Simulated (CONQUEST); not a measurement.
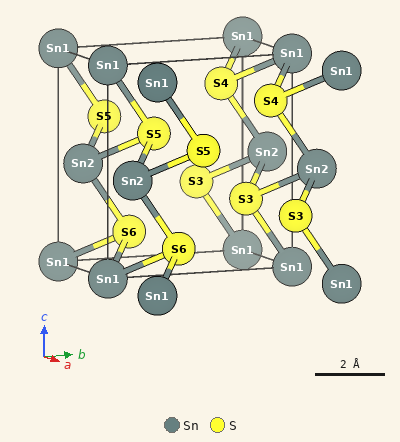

*The structure as given in the input (ball-and-stick view of the cell of the calculation, repeated 2 × 1 × 1, seen slightly off an axis; atoms are numbered from 1 in the order of the input).*

Near neighbours in the crystal (not all of them lie inside the picture): Sn has 6 S at 2.56 Å; S has 3 Sn at 2.56 Å.

# SnS$_{2}$: single-point calculation at one volume of an equation of state

The run: single-point calculation at one volume of an equation of state of SnS$_{2}$ (P-3m1, 6 atoms in the cell). Method and program: Kohn-Sham DFT of a periodic cell, LDA, PseudoDojo NC LDA, no spin polarisation (CONQUEST 1.3).

The structure derives from an entry of the Crystallography Open Database. It belongs to a series of runs on one base structure; here: volume scaled by 1.0.

**Input file**
```
IO.Title SnS2
IO.Coordinates coords.dat
IO.FractionalAtomicCoords T
IO.Iprint 2
IO.Iprint_init 1
General.NumberOfSpecies 2
General.PseudopotentialType hamann
AtomMove.TypeOfRun static
AtomMove.FullStress T
Grid.PointsAlongX 36
Grid.PointsAlongY 60
Grid.PointsAlongZ 60
DM.SolutionMethod diagon
Diag.MPMesh T
Diag.GammaCentred T
Diag.MPMeshX 7
Diag.MPMeshY 5
Diag.MPMeshZ 4
Diag.kT 0.00183747
minE.SCTolerance 1e-6
SC.MaxIters 100
IO.AtomChargeOutput T
%block ChemicalSpeciesLabel
1 118.710 Sn
2 32.070 S
%endblock
```

Machine: 1 thread of AMD EPYC (Zen 3), 16 GiB of memory available, shared host.

Run as:
```bash
Conquest
```

**The program's output**
```
Simulation cell dimensions:     6.8767 a0 x    11.0889 a0 x    11.9108 a0

      Atomic coordinates (a0)
         Atom         X         Y         Z  Species
            1    0.0000    0.0000    0.0000        1
            2    3.4384    0.0000    5.9554        1
            3    0.0000    8.3167    3.9703        2
            4    3.4384    8.3167    9.9257        2
            5    0.0000    2.7722    7.9405        2
            6    3.4384    2.7722    1.9851        2

         Monkhorst-Pack mesh:   7 x   5 x   4 gamma-centred
        This calculation includes non-local pseudopotentials,
         with a maximum core radius of      7.49378415

    Job title: SnS2
    Job to be run: static calculation

    Ground state search:
      Support functions represented with PAO basis
      1:1 PAO to SF mapping
      Non-spin-polarised electrons
      Solving for the K matrix using diagonalisation
      Using Fermi-Dirac smearing

    Integration grid size:     36 x   60 x   60

    Integration grid spacing:  0.191 a0 x 0.185 a0 x 0.199 a0

    Number of species:  2
    --------------------------------------------------------
    |   #  mass (au)  Charge (e)  SF Rad (a0)  NSF  Label  |
    --------------------------------------------------------
    |   1    118.710      14.000        7.742   18  Sn     |
    |   2     32.070       6.000        6.352   13  S      |
    --------------------------------------------------------
          SCF tolerance:                 0.00000100
          SCF iterations:               100

    LibXC version:  6. 2. 2
    Using the LDA functional Slater exchange
    Using the LDA functional Perdew & Wang

           radial cut-off to be used is taken to be max PAO cut-off radius for this species:    7.493784

           greatest ang. mom. for making density from PAOs:  2

           radial cut-off to be used is taken to be max PAO cut-off radius for this species:    6.083497

           greatest ang. mom. for making density from PAOs:  2
    Minimum blocs/proc is     2025. Maximum blocs/proc is     2025
    set_atom_dens: In set_atomic_density, electrons :      52.000000000000
 matrix_size & matrix_size_padH =           88          88

    Screened ion int: energy:    -150.970097245371 Ha

    new_SC_potl: Starting.  Tolerance:  0.10000E-05

    PulayMixSC: Starting Pulay mixing, A_up =  0.500 A_dn =  0.500
    PulayMixSC: Spin non-polarised calculation.
          Harris-Foulkes Energy            :      -201.468642240017402 Ha
          (TS=0 as O(N) or entropic contribution is negligible)
          DFT Total Energy                 :      -201.341660477991326 Ha
          Total number of electrons        :        51.999999999998828
    PulayMixSC: Pulay iteration     1 residual:              0.22409E-02
          Harris-Foulkes Energy            :      -201.430119170456521 Ha
          GroundState Energy (E-(1/2)TS)   :      -201.430119178884922 Ha
          Free Energy (E-TS)               :      -201.430119187313352 Ha
          DFT Total Energy                 :      -201.393720888571409 Ha
          Total number of electrons        :        52.000026147404952
    PulayMixSC: Pulay iteration     2 residual:              0.11356E-02
          Harris-Foulkes Energy            :      -201.419888023597480 Ha
          (TS=0 as O(N) or entropic contribution is negligible)
          DFT Total Energy                 :      -201.416653386165251 Ha
          Total number of electrons        :        52.000035017789138
    PulayMixSC: Pulay iteration     3 residual:              0.43273E-03
          Harris-Foulkes Energy            :      -201.418870085227468 Ha
          (TS=0 as O(N) or entropic contribution is negligible)
          DFT Total Energy                 :      -201.418534945635201 Ha
          Total number of electrons        :        52.000044753713389
    PulayMixSC: Pulay iteration     4 residual:              0.16960E-03
          Harris-Foulkes Energy            :      -201.418753537983207 Ha
          (TS=0 as O(N) or entropic contribution is negligible)
          DFT Total Energy                 :      -201.418743262897294 Ha
          Total number of electrons        :        52.000050636886627
    PulayMixSC: Pulay iteration     5 residual:              0.23658E-04
          Harris-Foulkes Energy            :      -201.418749820384164 Ha
          (TS=0 as O(N) or entropic contribution is negligible)
          DFT Total Energy                 :      -201.418749805713418 Ha
          Total number of electrons        :        52.000050907819023
    PulayMixSC: Pulay iteration     6 residual:              0.19699E-05
          Harris-Foulkes Energy            :      -201.418749811950647 Ha
          (TS=0 as O(N) or entropic contribution is negligible)
          DFT Total Energy                 :      -201.418749810624945 Ha
          Total number of electrons        :        52.000050969890616
    PulayMixSC: Pulay iteration     7 residual:              0.75522E-06
    PulayMixSC: Reached SCF tolerance of  0.75522E-06 after      7 iterations
      | Number of electrons      =        52.000051
      |* band energy as 2Tr[K.H] =       -33.016802938710363 Ha
      |  screened ion-ion energy =      -150.970097245370539 Ha
      |  Ha correction           =         1.365017836833652 Ha
      |  XC correction           =       -18.796870011351345 Ha
      |* Harris-Foulkes energy   =      -201.418749811950647 Ha
      |* DFT total energy        =      -201.418749810624945 Ha
      |  estimated accuracy      =        -0.000000001325702 Ha

    force: Forces on atoms (Ha/a0)
    force:  Atom   X              Y              Z
    force:     1   0.0000000000  -0.0000000000  -0.0000000000
    force:     2   0.0000000000   0.0000000000   0.0000000000
    force:     3  -0.0000000000  -0.0037500068   0.0000701396
    force:     4   0.0000000000  -0.0037500068   0.0000701396
    force:     5   0.0000000000   0.0037500068  -0.0000701396
    force:     6   0.0000000000   0.0037500068  -0.0000701396

    force: Maximum force :        0.00375001(Ha/a0) on atom         6 in y direction
    force: Force Residual:        0.00306240 Ha/a0
    force: Total stress:         -0.71869150     0.00000000     0.00000000 GPa
                             0.00000000    -0.05802187     0.05890545
                             0.00000000     0.05890545    -0.79523240
    force: Average pressure:      0.52398193 GPa

    force: Finished force
    get_E_and_F: Change in energy during last step of electronic optimisation:  0.84335E-08

    BIBLIOGRAPHY: Please consider citing the following references in the conquest.bib file

    CONQUEST:         Bowler2002pt, Miyazaki2004, Nakata2020
    Basis:            Bowler2019
    DM:               Bowler:2006xr
    Pseudopotentials: Hamann2013, Bowler2019
    XC references from LibXC:
      P. A. M. Dirac.,  Math. Proc. Cambridge Philos. Soc. 26, 376 (1930)
```

**File coords.dat**
```
    6.8767133675     0.0000000000     0.0000000000
    0.0000000000    11.0889128993     0.0000000000
    0.0000000000     0.0000000000    11.9108169421
6
  0.0000000000   0.0000000000   0.0000000000 1 T T T
  0.5000000000   0.0000000000   0.5000000000 1 T T T
  0.0000000000   0.7500000000   0.3333333330 2 T T T
  0.5000000000   0.7500000000   0.8333333330 2 T T T
  0.0000000000   0.2500000000   0.6666666670 2 T T T
  0.5000000000   0.2500000000   0.1666666670 2 T T T
```

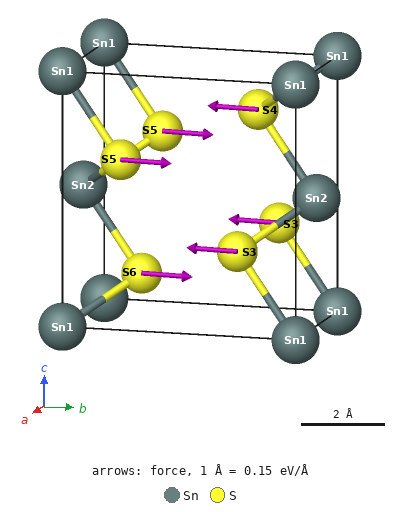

*Forces on the atoms as pink arrows (ball-and-stick view of the cell of the calculation, seen slightly off an axis; atoms are numbered from 1 in the order of the input).*

The largest act on all 4 S atoms (0.19 eV/Å). The geometry is not a stationary point of this energy.

**Key numbers**

| quantity | value |
| --- | --- |
| outcome | converged |
| space group (tolerance 0.01 Å) | P-3m1 (164) |
| electrons treated | 52 |
| free energy | −5480.8834 eV |
| Fermi energy | −5.341 eV |
| gap on the k-point mesh | 1.18 eV |
| pressure | 0.52 GPa |
| largest force (length of the vector) | 0.193 eV/Å |
| wall time | 54 s |
| peak memory | 0.74 GiB |
